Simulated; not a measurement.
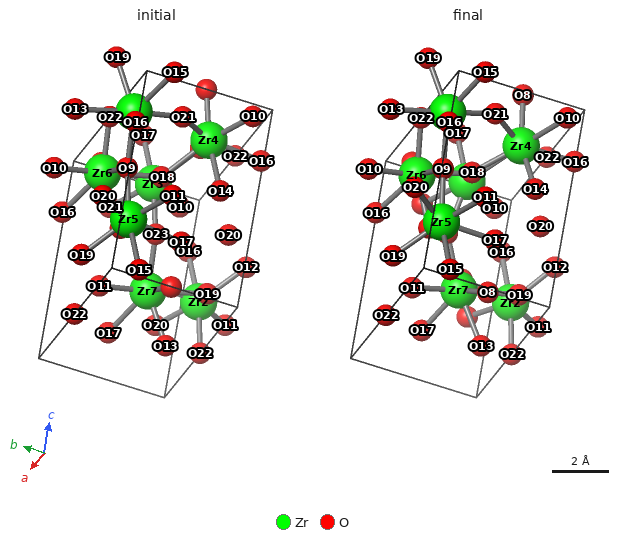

The structure of a defect cell of composition Zr₇O₁₆ before (left) and after (right) a relaxation, at one scale.

A ball-and-stick model of the cell of the calculation (origin shifted), seen from a free direction.

Level of theory: DFT PBEsol, scalar-relativistic, plane waves, PAW. (plane-wave cutoff 420 eV; k-point mesh 2 × 2 × 2; occupations gaussian; smearing width 0.02 eV; mesh shifted by (0.5, 0.5, 0.5); collinear spin; atoms relaxed in a fixed cell; force threshold 0.03 eV/Å; at most 40 steps)

Summarise the run.

Answer. Over 14 accepted moves (16 points after the start) the energy falls by 1.160 eV per cell of the calculation. The largest force component goes from 1.3 to 0.02 eV/Å. The line search rejected the trial steps at points 2, 14 of the run, counted from 0. The atom that moves furthest is an O atom (0.79 Å along [3 2 1]). Largest moves by element: O 0.79 Å, Zr 0.21 Å. The cell stays as it was. Some distances before and after: Zr–Zr 3.414 → 3.614 Å, O–Zr 2.269 → 2.075 Å, O–Zr 2.268 → 2.099 Å, O–Zr 2.152 → 2.310 Å. Among the angles between lasting bonds that change: Zr–O–Zr 131.3° → 139.2°, Zr–O–Zr 99.3° → 107.1°, Zr–O–Zr 105.9° → 99.4°.

Limits of the set-up: the k-point mesh may be coarse for a cell with partly filled bands; the periodic images lie only 6.7 Å apart, so the values are limited by the cell's size.

Cost: the PBEsol relaxation behind this (23 atoms in its input) took 2.7 min of wall time on 8 threads of Arm Neoverse V1, with a peak memory of 1.4 GiB. The command was `dft run input.yaml --threads 8 --pin off --max-ram 16384MiB --backend cpu --events-out ev --progress --plain --runs-dir out`. The host was shared, so the time is rough. The program was a development build.
